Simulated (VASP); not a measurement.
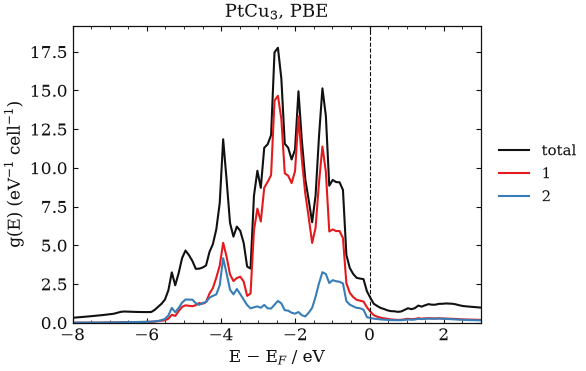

Density of states. Energies are counted from the Fermi level. The partial curves are projected inside the PAW spheres; the rest of the total lies in parts that aren't drawn and between the spheres.

The material is PtCu₃, space group Pm-3m, 4 atoms in the cell; cubic a = 3.727 Å.

Method: PBE, VASP PAW PBE potentials, release 64 (Cu, Pt), no spin polarisation, no spin-orbit coupling, 12×12×12 k mesh in the self-consistent step, 520 eV cutoff, Gaussian smearing of 0.1 eV (VASP 6.6.1).

**Assign each number in the legend. The candidates: Cu d, Pt d.**

1 is Cu d; 2 is Pt d.

**Metal or insulator, and how many states lie at the Fermi level?**

It is a metal. The density of states is about 1.7 per eV and cell at the Fermi level (mean within 0.1 eV) and changes fast nearby: within 0.3 eV it runs from 0.95 to 2.9 per eV and cell.

The density of states was taken on a 18×18×18 mesh with the tetrahedron method. Spin-orbit coupling is left out, which matters for Pt. The cell was derived from a database entry in an earlier step, so it needn't be the measured one.

Run time: the VASP run behind this (4 atoms in its input) took 6.2 min on one MPI rank of Intel Xeon Platinum 8488C (Sapphire Rapids). The command was `mpirun -np 1 vasp_std > vasp.out`. The host was shared with other jobs.
